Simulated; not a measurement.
Read the following structure.

```yaml
crystal:
  lattice:
    - [5.79987, 0.00000, 0.00000]
    - [-2.89994, 5.02284, 0.00000]
    - [0.00000, 0.00000, 3.35034]
  atoms:
    - { symbol: Ti, position: [0.66667, 0.33333, 0.50000] }
    - { symbol: Ti, position: [0.33333, 0.66667, 0.50000] }
    - { symbol: Ti, position: [0.00000, 0.00000, 0.00000] }
    - { symbol: Se, position: [0.60886, 0.60886, 0.00000] }
    - { symbol: Se, position: [0.39114, 0.00000, 0.00000] }
    - { symbol: Se, position: [0.00000, 0.39114, 0.00000] }
```

> Say what kind of structure these coordinates give.

The stoichiometry is TiSe. It belongs to space group P-62m (No. 189) and has a primitive hexagonal lattice. One cell contains 3 Ti, 3 Se, 6 atoms in all. The coordination shell of Se holds five Ti at 2.27 to 2.45 Å. Ti takes two kinds of site: 2d with six Se in a trigonal prismatic arrangement at 2.45 Å; 1a with three Se in a trigonal planar arrangement at 2.27 Å. Some metal-metal contacts may not be counted. The bonds build a three-dimensional framework.

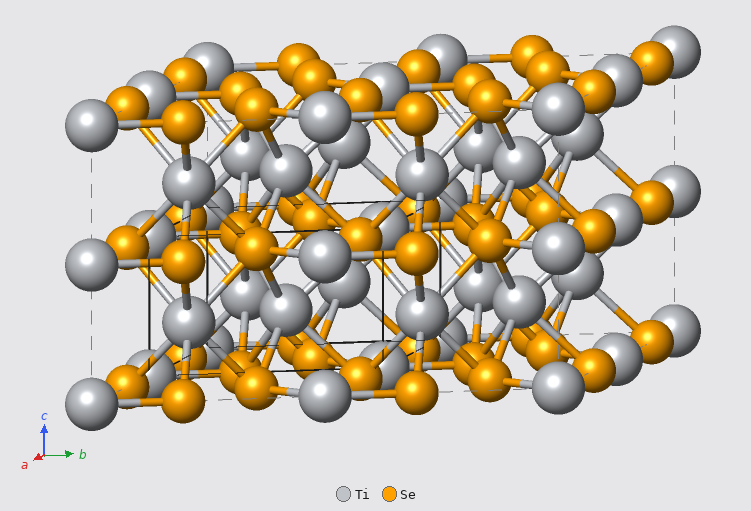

The image is a ball-and-stick drawing of a crystal, viewed slightly off an axis. The drawing covers 2×2×2 cells, and the solid lines enclose one conventional unit cell. Colours: titanium light grey, selenium orange.

Source of the structure: a structure listed in the Materials Project, with elements exchanged, so it need not be a known form of the compound. Earlier steps of the study, as a rule a relaxation of our own, may have changed the cell and positions, so they can lie some per cent off the listed ones. It was set up as input for a calculation with the program.

The r2SCAN+U cell relaxation behind this (6 atoms in its input) was stopped at its time limit after 19 min of wall time on one thread of virtual AMD Turin (Zen 5), with a peak memory of 1.1 GiB. The command was `dft run input.yaml --threads 1 --pin off --max-ram 2560MiB --backend cpu --events-out ev --progress --plain --runs-dir out`. The host was shared, so the time is rough. The program was a development build.
